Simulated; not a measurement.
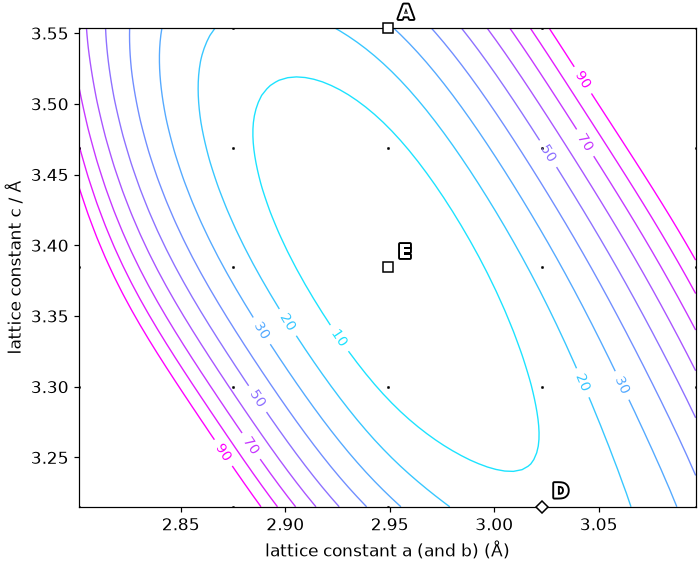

TiRh (P4/mmm, No. 123; 2 atoms in the cell). 
- The energy is mapped over the lattice constants a and c of the conventional cell.
- First axis: lattice constant a (and b). Second axis: lattice constant c.
- Nothing is relaxed (symmetry fixes all fractional coordinates).
- Grid: 5 × 5 points.
- Energies: meV/atom, counted from the lowest grid point.
- The calculation used an electronic-structure code, DFT r2SCAN, scalar-relativistic, plane waves, PAW. Settings: cutoff 520 eV, k-mesh 16×16×14 in the order of the run's cell vectors, methfessel-paxton smearing 0.2 eV, no spin polarisation.

The picture shows contour lines labelled in meV/atom (none above 90), dots at the grid points, lettered points. Between grid points the surface is interpolated.

Rank the lettered points by energy, lowest first.

E (0 meV/atom), D (13 meV/atom), A (29 meV/atom).

Timing: the run behind this (2 atoms in its input) took 5 min of wall time on one thread of Intel Xeon 6975P-C (Granite Rapids). The host was shared, so the time is rough. The program was a development build.
